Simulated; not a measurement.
Structure data:

```
Sr
1.0
     6.10492    0.00000    0.00000
     0.00000    6.10492    0.00000
     0.00000    0.00000    6.10492
Sr
4
Direct
  0.00000 0.00000 0.00000
  0.00000 0.50000 0.50000
  0.50000 0.00000 0.50000
  0.50000 0.50000 0.00000
```

Summarise the structure in words.

Answer. The element is strontium. The structure has Fm-3m (No. 225) symmetry and a face-centred cubic lattice. The structure is of the kind named face-centred cubic (Cu type). The cell holds four atoms. The coordination shell of Sr holds twelve Sr in a cuboctahedral arrangement at 4.32 Å. The bonds build a three-dimensional framework.

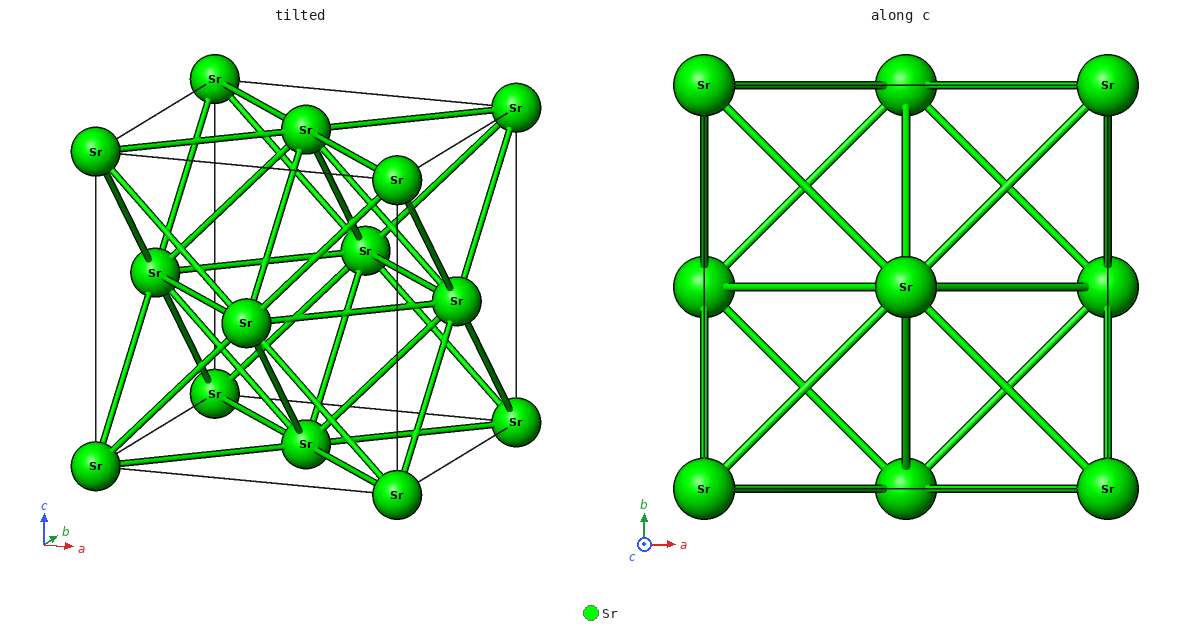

Drawn in the ball-and-stick manner and seen slightly off an axis and along the c axis. Atoms at the boundary of the conventional unit cell (the box) are drawn once for each face, edge or corner they touch.

The starting point was a structure as deposited in the Crystallography Open Database. The cell was then strained or its atoms displaced on purpose. The program was used for an electronic-structure calculation on it.

Run time: the run behind this took 2.7 s on one thread of Arm Neoverse V1, with a peak memory of 0.31 GiB. Launch command: `dft run input.yaml --threads 1 --pin off --max-ram 3072MiB --backend cpu --events-out ev --progress --plain --runs-dir out`. The host was shared, and the program was a development build.
